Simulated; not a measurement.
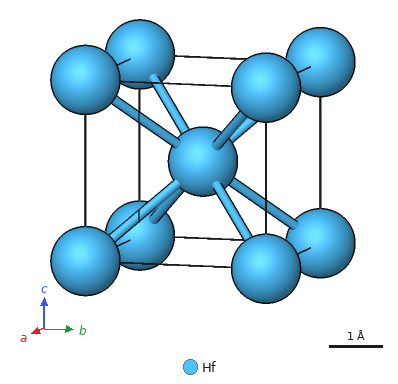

Ball-and-stick drawing of the structure, looking slightly off an axis. Atoms at the boundary of the conventional unit cell (the box) are drawn once for each face, edge or corner they touch. Cell: a = 3.610 Å, b = 3.610 Å, c = 3.502 Å, α = 90.00°, β = 90.00°, γ = 90.00°.

The element is hafnium. Its lattice is body-centred tetragonal, its space group I4/mmm (No. 139). The cell holds two atoms. By contacts within bonding range, the coordination numbers are Hf 8. Not all metal-metal contacts are counted.

Provenance: a structure as deposited in the Crystallography Open Database. The cell was then strained or its atoms displaced on purpose. An electronic-structure calculation with the program was run on it.

The PBE single point behind this took 5.9 s of wall time on one thread (processor not recorded). The program was a development build.
